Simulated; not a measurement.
Consider GeSe (slab).

Input file:

```
crystal:
  lattice:
    - [3.9628572388, 0.0, 0.0]
    - [0.0, 4.2334888418, 0.0]
    - [0.0, 0.0, 22.7020383865]
  atoms:
    - { symbol: Ge, position: [0.75, 0.5989649116, 0.2021365129] }
    - { symbol: Se, position: [0.25, 0.017485733, 0.1982200859] }
    - { symbol: Se, position: [0.75, 0.517485733, 0.3127921411] }
    - { symbol: Ge, position: [0.25, 0.0989649116, 0.3088757141] }
    - { symbol: Ge, position: [1.5, 1.3489649116, 0.4625104535] }
    - { symbol: Se, position: [1.0, 0.767485733, 0.4585940265] }
    - { symbol: Se, position: [1.5, 1.267485733, 0.5731660816] }
    - { symbol: Ge, position: [1.0, 0.8489649116, 0.5692496546] }
basis:
  ecutwfc: 420
kpoints:
  mp_grid: { grid: [7, 6, 1] }
hamiltonian:
  xc: pbe
  pseudopotentials: { kind: paw, paw: { folder: soft_1 } }
  dispersion: d3bj
scf:
  occupations: { method: gaussian, width: 0.05 }
output:
  forces: true
  eigenvalues: true
  write_density: true
  write_potential: true
  elf: true
  volumetric_format: npy
efield:
  axis: 3
  dipole_correction: true
  ramp_width: 0.04
```

Command:

```sh
dft run input.yaml --threads 2 --pin off --max-ram 6144MiB --backend cpu --events-out ev --progress --plain --runs-dir out
```

PAW files of the earlier set (soft_1).

All numbers below come from an electronic-structure code, DFT PBE+D3(BJ), scalar-relativistic, plane waves, PAW.

**What will maps of the valence pseudo-density and electron localisation function show?**

Ge–Se (2.54 Å): ρ at the midpoint is about 0.47 e/Å³; the ELF is about 0.70 at the midpoint.

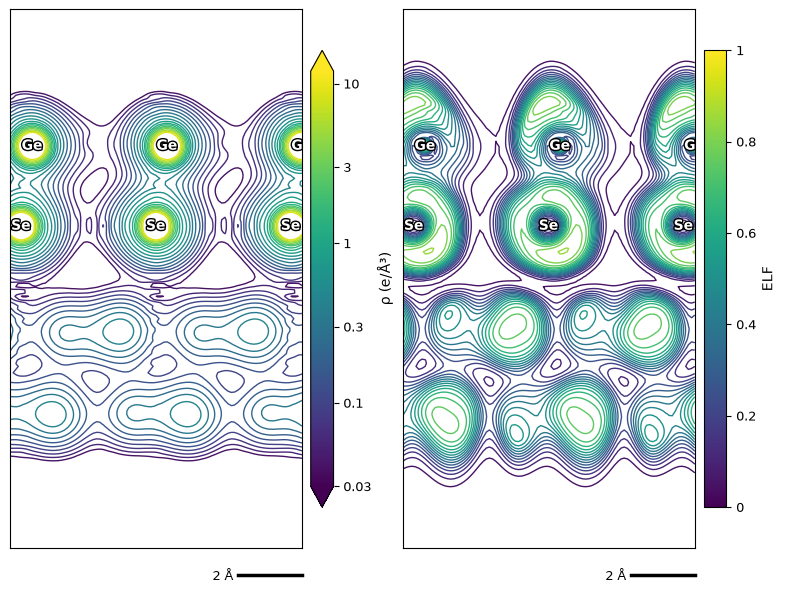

Computed valence pseudo-density and electron localisation function on the (100) plane of the calculation cell, a cut from vacuum to vacuum, in this order. 

The PBE+D3(BJ) single point behind this (8 atoms in its input) took 33 s of wall time on 2 threads of Intel Xeon Platinum 8488C (Sapphire Rapids), with a peak memory of 0.91 GiB. The host was shared, so the time is rough. The program was a development build.
